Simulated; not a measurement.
# Nb (Fm-3m): convergence with k mesh

Aim: find how far k mesh must go before the results for Nb settle, at PBE. This setting moves, with any that are tied to it; all else stays.

All numbers are computed with an electronic-structure code; they aren't measurements. Logs are shortened: lines on timing, memory, paths and dates and some standing lists are left out, and cuts for length are marked.

## 1. The crystal as given

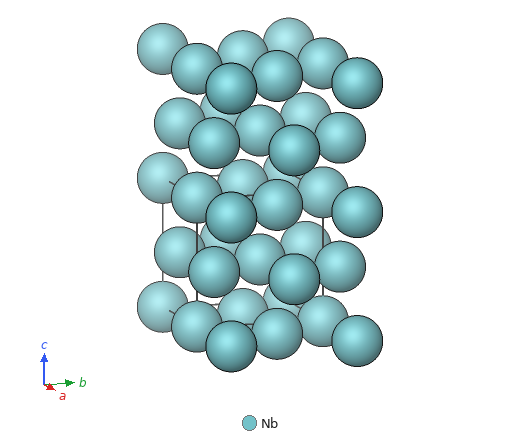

The structure, seen slightly off an axis (niobium teal).

This isn't the form of Nb at room conditions, which is bcc.

## 2. With k mesh 3 × 3 × 3

File input.yaml:

```yaml
crystal:
  lattice:
    - [0.0, 2.115, 2.115]
    - [2.115, 0.0, 2.115]
    - [2.115, 2.115, 0.0]
  atoms:
    - { symbol: Nb, position: [0.0, 0.0, 0.0] }
hamiltonian:
  xc: pbe
  pseudopotentials: { kind: paw }
kpoints:
  mp_grid: { grid: [3, 3, 3] }
scf:
  occupations: { method: fermi_dirac, width: 0.05 }
output:
  forces: true
  stress: true
  eigenvalues: true
```

Potentials or basis: built-in PAW.

Command:

```console
$ dft run input.yaml --threads 2 --pin off --max-ram 5632MiB --backend cpu --events-out ev --progress --plain --runs-dir out
```

It took 0.24 s on 2 threads of Arm Neoverse V1, shared host; peak memory 0.24 GiB.

Results:

```yaml
Free_energy: -4551.6129 eV
Pressure: 9.3 GPa
Band_gap_on_the_k_mesh: none (metal or under the smearing width)
```

## 3. With k mesh 4 × 4 × 4

Changes to input.yaml since step 2:

```diff
@@ -11,3 +11,3 @@
 kpoints:
-  mp_grid: { grid: [3, 3, 3] }
+  mp_grid: { grid: [4, 4, 4] }
 scf:
```

Potentials or basis: built-in PAW.

Command:

```console
$ dft run input.yaml --threads 2 --pin off --max-ram 5632MiB --backend cpu --events-out ev --progress --plain --runs-dir out
```

Wall time 0.26 s (2 threads of Arm Neoverse V1, shared host); peak memory 0.24 GiB.

Results:

| Item | Value |
| --- | --- |
| Free energy | -4551.9543 eV |
| Pressure | 0.4 GPa |
| Band gap on the k mesh | none (metal or under the smearing width) |

## 4. With k mesh 5 × 5 × 5

Changes to input.yaml since step 3:

```diff
@@ -11,3 +11,3 @@
 kpoints:
-  mp_grid: { grid: [4, 4, 4] }
+  mp_grid: { grid: [5, 5, 5] }
 scf:
```

Command:

```console
$ dft run input.yaml --threads 2 --pin off --max-ram 5632MiB --backend cpu --events-out ev --progress --plain --runs-dir out
```

Run time: 0.27 s. Hardware: 2 threads of Arm Neoverse V1, shared host; peak memory 0.24 GiB.

What came out:

| Property | Result |
| --- | --- |
| Free energy | -4551.9939 eV |
| Pressure | -2.5 GPa |
| Band gap on the k mesh | none (metal or under the smearing width) |

## 5. With k mesh 6 × 6 × 6

Changes to input.yaml since step 4:

```diff
@@ -11,3 +11,3 @@
 kpoints:
-  mp_grid: { grid: [5, 5, 5] }
+  mp_grid: { grid: [6, 6, 6] }
 scf:
```

Command:

```console
$ dft run input.yaml --threads 2 --pin off --max-ram 5632MiB --backend cpu --events-out ev --progress --plain --runs-dir out
```

It took 0.31 s on 2 threads of Arm Neoverse V1, shared host; peak memory 0.24 GiB.

Results:

| Property | Result |
| --- | --- |
| Free energy | -4551.9696 eV |
| Pressure | -1.1 GPa |
| Band gap on the k mesh | none (metal or under the smearing width) |

## 6. With k mesh 8 × 8 × 8

Changes to input.yaml since step 5:

```diff
@@ -11,3 +11,3 @@
 kpoints:
-  mp_grid: { grid: [6, 6, 6] }
+  mp_grid: { grid: [8, 8, 8] }
 scf:
```

Potentials or basis: built-in PAW.

Command:

```console
$ dft run input.yaml --threads 2 --pin off --max-ram 5632MiB --backend cpu --events-out ev --progress --plain --runs-dir out
```

Wall time 0.38 s (2 threads of Arm Neoverse V1, shared host); peak memory 0.24 GiB.

The run converged. Its results:

```
Free energy            : -4551.9552 eV
Pressure               : -1.8 GPa
Band gap on the k mesh : none (metal or under the smearing width)
```

## 7. With k mesh 10 × 10 × 10

Changes to input.yaml since step 6:

```diff
@@ -11,3 +11,3 @@
 kpoints:
-  mp_grid: { grid: [8, 8, 8] }
+  mp_grid: { grid: [10, 10, 10] }
 scf:
```

Command:

```console
$ dft run input.yaml --threads 2 --pin off --max-ram 5632MiB --backend cpu --events-out ev --progress --plain --runs-dir out
```

It took 0.49 s on 2 threads of Arm Neoverse V1, shared host; peak memory 0.25 GiB.

Results (log left out):

* Free energy: -4551.9759 eV
* Pressure: -1.3 GPa
* Band gap on the k mesh: none (metal or under the smearing width)

## 8. With k mesh 12 × 12 × 12

Changes to input.yaml since step 7:

```diff
@@ -11,3 +11,3 @@
 kpoints:
-  mp_grid: { grid: [10, 10, 10] }
+  mp_grid: { grid: [12, 12, 12] }
 scf:
```

Command:

```console
$ dft run input.yaml --threads 2 --pin off --max-ram 5632MiB --backend cpu --events-out ev --progress --plain --runs-dir out
```

It took 0.64 s on 2 threads of Arm Neoverse V1, shared host; peak memory 0.26 GiB.

Results (log left out):

* Free energy: -4551.9617 eV
* Pressure: -1.1 GPa
* Band gap on the k mesh: none (metal or under the smearing width)

## 9. With k mesh 15 × 15 × 15

Changes to input.yaml since step 8:

```diff
@@ -11,3 +11,3 @@
 kpoints:
-  mp_grid: { grid: [12, 12, 12] }
+  mp_grid: { grid: [15, 15, 15] }
 scf:
```

Potentials or basis: built-in PAW.

Command:

```console
$ dft run input.yaml --threads 2 --pin off --max-ram 5632MiB --backend cpu --events-out ev --progress --plain --runs-dir out
```

It took 0.93 s on 2 threads of Arm Neoverse V1, shared host; peak memory 0.27 GiB.

The run converged. Its results:

* Free energy: -4551.9657 eV
* Pressure: -1.4 GPa
* Band gap on the k mesh: none (metal or under the smearing width)

## 10. With k mesh 18 × 18 × 18

Changes to input.yaml since step 9:

```diff
@@ -11,3 +11,3 @@
 kpoints:
-  mp_grid: { grid: [15, 15, 15] }
+  mp_grid: { grid: [18, 18, 18] }
 scf:
```

Potentials or basis: built-in PAW.

Command:

```console
$ dft run input.yaml --threads 2 --pin off --max-ram 5632MiB --backend cpu --events-out ev --progress --plain --runs-dir out
```

The log of the run:

```text
Warning: RAYON_NUM_THREADS=2 ignored (pool sized by the plan → 2); use --threads N
Engine: dft, aarch64-unknown-linux-gnu
Pseudopotentials: kind: paw
Pseudopotential: Nb, paw, valence charge 13, recommended cutoff 420 eV (normal), Nb.paw
Functional definition: PBE
  parameter kappa = 0.804
  parameter beta = 0.06672455060314922
  exchange = pbe_x(kappa = kappa, mu = beta*pi^2/3)
  correlation = pbe_c(beta = beta)
Crystal: 1 atoms, lattice volume = 18.922 Å³
Basis set: ecut = 420 eV, 339 PW (Γ), exchange–correlation on 40×40×40 points (8 copies of the dense FFT grid, shifted against one another)
Bands: 11, of which v1, the nominal top of the filled ones, is band 7 counted from 1 (6 counted from 0)
Symmetry: 48 space group operations
Space group: Fm-3m (ITA 225), of the structure as read, at distance tolerance 2.7e-5 Å
k-points: 195 of 5832
Non-local potential: Nb, projectors of the file, l = 0: 3, l = 1: 2, l = 2: 2, l = 3: 1
PAW form: soft (Blöchl's): semilocal exchange-correlation on the pseudo side does not see the compensation charge
PAW one-centre angular grid: Nb, 590 points (default); XC on 64 Gauss nodes
Initial density: superposition of atomic densities (neutral atoms: chi_scale 0, normalization atom), corrected by the library's trained network
Initial wavefunctions: pseudopotential atomic-orbital guess
Functional: x = pbe(κ = 0.804, μ = 0.2195149727645171), c = pbe(β = 0.06672455060314922)
SCF iter   1: F=—  HF=-4551.965454 eV  |F-HF|=—  |Δ(HF+E_count)|=         —  Δρ=2.45e-3  dr2=3.73e-4  ethr=1.77e-3  ⟨swp⟩=5.1  Hψ=12694  notcnv=0
preconditioner: auto → none  [metal: Δε(μ)=0.033 eV  Ē_g=7.052 eV  σ=0.050 eV  W_gap=0.16  n_scr=0 (ndim 8)  ℏωp=19.1 eV  f_vac=0.000  D(μ)=1.39/eV (n_scr^D=14)]
SCF iter   2: F=—  HF=-4551.965660 eV  |F-HF|=—  |Δ(HF+E_count)|=   2.05e-4  Δρ=1.32e-3  dr2=1.06e-4  ethr=2.87e-6  ⟨swp⟩=2.6  Hψ=4821  notcnv=0
SCF iter   3: F=—  HF=-4551.965757 eV  |F-HF|=—  |Δ(HF+E_count)|=   9.67e-5  Δρ=2.71e-4  dr2=9.30e-6  ethr=8.18e-7  ⟨swp⟩=3.0  Hψ=3432  notcnv=0
SCF iter   4: F=—  HF=-4551.965751 eV  |F-HF|=—  |Δ(HF+E_count)|=   5.98e-6  Δρ=8.36e-5  dr2=5.08e-7  ethr=7.16e-8  ⟨swp⟩=2.2  Hψ=3076  notcnv=0
iter 5 did not close the SCF: its close was put off for the readings that it lacked (scf_convergence_deferred on its scf_iter line)
SCF iter   5: F=-4551.965750 eV  HF=-4551.965750 eV  |F-HF|=1.67e-8  |Δ(HF+E_count)|=   2.01e-7  Δρ=2.35e-5  dr2=3.86e-8  ethr=3.91e-9  ⟨swp⟩=2.0  Hψ=3215  notcnv=0
SCF iter   6: F=-4551.965750 eV  HF=-4551.965750 eV  |F-HF|=1.67e-10  |Δ(HF+E_count)|=   9.08e-9  Δρ=2.15e-6  dr2=3.07e-10  ethr=2.97e-10  ⟨swp⟩=2.2  Hψ=7844  notcnv=0
SCF 1 converged in 6 iterations: F = -4551.965750 eV  dr2 = 3.07e-10
SCF converged after 6 iterations
Free energy (F): -4551.965750 eV
Harris-Foulkes:  -4551.965750 eV  (|F-HF|=1.67e-10)
Internal energy: -4551.953923 eV  (E = F + TS)
E sigma→0 (E₀):  -4551.959837 eV
Entropy (-TS):   -0.011827 eV (-11.827 meV/atom)
Fermi energy:    17.142747 eV
--- Per-component energies (eV) ---
  E_band       = -80.416926
  E_kinetic    = 393.638179
  E_local      = -722.026804  (includes V_loc(G=0)·N_el)
  E_nonlocal   = 119.537465
  E_hartree    = 224.153294
  E_xc         = -175.156394
  E_vxc        = -212.415003  (∫ρ·V_xc dr)
  E_paw        = -3073.252668  (= ΣΔE_a)
  E_vpaw       = -107.457533  (= ΣTr[D̂ρ^β])
  E_aug_tail   = 0.000008  (compensation charges beyond the density's cutoff)
  E_ewald      = -1318.847003
  E_smearing   = -0.011827  (= −TS)
  E_closure    = 0.000000  (closes the sum)
  Σ components = -4551.965750   (vs F -4551.965750, Δ=0.00e0)
--- Forces (eV/Å), atoms counted from 1 ---
  atom   1  Nb     0.00000000     0.00000000    -0.00000000
  max |Σ_I F_I| component: 5.14e-32 eV/Å
--- Stress (GPa, compression-positive) ---
       -1.340411       0.000000       0.000000
        0.000000      -1.340411      -0.000000
       -0.000000       0.000000      -1.340411
  P = ⅓ Tr σ = -1.3404 GPa (-13.404 kbar)
--- Band table (eV; the first three rows and the last of 195) ---
  k-point 0: bands = ["-37.6381", "-13.0558", "-13.0558", "-13.0558", "10.9648", "17.2403", "17.2403", "17.2403", "19.8059", "19.8059", "28.8844"]
  k-point 1: bands = ["-37.6326", "-13.0931", "-13.0605", "-13.0605", "11.0790", "17.1505", "17.2934", "17.2934", "19.7583", "19.7583", "29.1142"]
  k-point 2: bands = ["-37.6165", "-13.1995", "-13.0738", "-13.0738", "11.4077", "16.9195", "17.4320", "17.4320", "19.6504", "19.6504", "29.7348"]
  k-point 194: bands = ["-37.3883", "-13.8693", "-13.7532", "-13.4870", "14.4605", "15.5956", "16.5063", "19.1021", "22.3018", "26.6596", "27.4718"]
```

Run time: 1.4 s. Hardware: 2 threads of Arm Neoverse V1, shared host; peak memory 0.3 GiB.

Results:

```yaml
Free_energy: -4551.9658 eV
Pressure: -1.3 GPa
Band_gap_on_the_k_mesh: none (metal or under the smearing width)
```

## 11. The series at a glance

```tsv
k mesh	energy less the tightest run, at zero smearing (meV/atom)	pressure (GPa)	SCF cycles	CPU time (s)	peak memory (GiB)
3 × 3 × 3	358.42	9.34	6	0.34	0.24
4 × 4 × 4	22.67	0.39	6	0.38	0.24
5 × 5 × 5	-23.24	-2.50	6	0.41	0.24
6 × 6 × 6	-2.75	-1.14	6	0.48	0.24
8 × 8 × 8	10.65	-1.78	6	0.62	0.24
10 × 10 × 10	-10.35	-1.35	6	0.84	0.25
12 × 12 × 12	4.74	-1.13	6	1.1	0.26
15 × 15 × 15	0.27	-1.42	6	1.7	0.27
18 × 18 × 18	0.00	-1.34	6	2.6	0.3
```

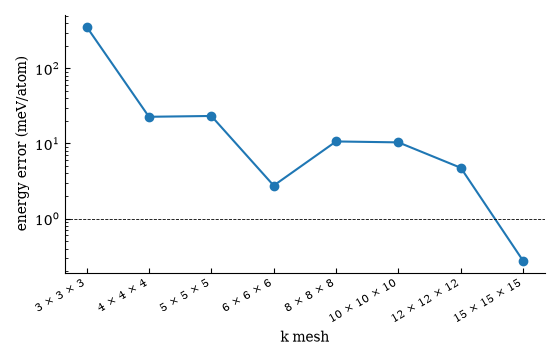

Size of the energy error against the tightest run, which is left out; errors under 0.01 meV/atom are drawn at 0.01, and the dashed line marks 1 meV/atom.

Against the tightest run, the energy stays within 1 meV/atom from 15 × 15 × 15 on; the pressure stays within 0.1 GPa from 15 × 15 × 15 on. Meshes of other sizes hit other points, so gaps and Fermi surfaces needn't settle smoothly. The tightest run that finished is the yardstick and may itself not be fully converged.
